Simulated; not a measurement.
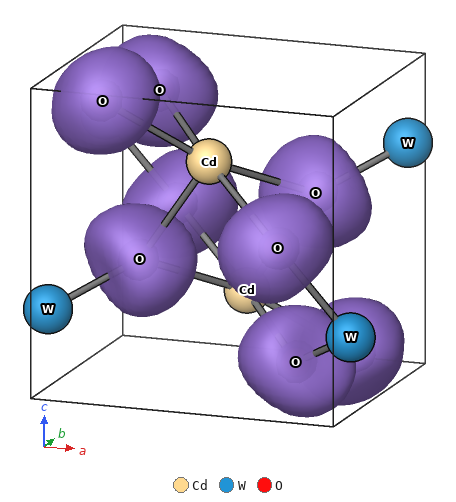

Figure. CdWO4. Isosurface of the ELF at 0.65 (purple), seen slightly off an axis. Core shells and regions of very low density are left out. Sticks mark near contacts.

Space group P2/c; changed on purpose from its base cell (volume × 0.88, shape and atoms relaxed); computed pressure about 19 GPa in this cell.

These are results of an electronic-structure code, DFT PBE, scalar-relativistic, plane waves, PAW, not measurements.

In a PAW calculation such maps are meaningful between the atoms, not at the nuclei.

Describe the localisation domains.

Answer. The ELF exceeds this value in eight regions wrapped around O (the valence shell of each), counted in one cell of 12 atoms. Regions shared between cells count once. Profiles from the grid: W–O (1.78 Å): the ELF peaks at about 0.80 in the valence shell of O, 0.5 Å from its nucleus, and drops to about 0.30 between the two atoms. Cd–O (2.14 Å): the ELF peaks at about 0.85 in the valence shell of O, 0.6 Å from its nucleus, and drops to about 0.10 between the two atoms (no shared electron pair shows on this line).

Timing: a run of the PBE fixed-volume relaxation behind this (12 atoms in its input) took 59 s (wall time) on 4 threads of Intel Xeon Platinum 8375C (Ice Lake), with a peak memory of 0.88 GiB. The host was shared, and the program was a development build.
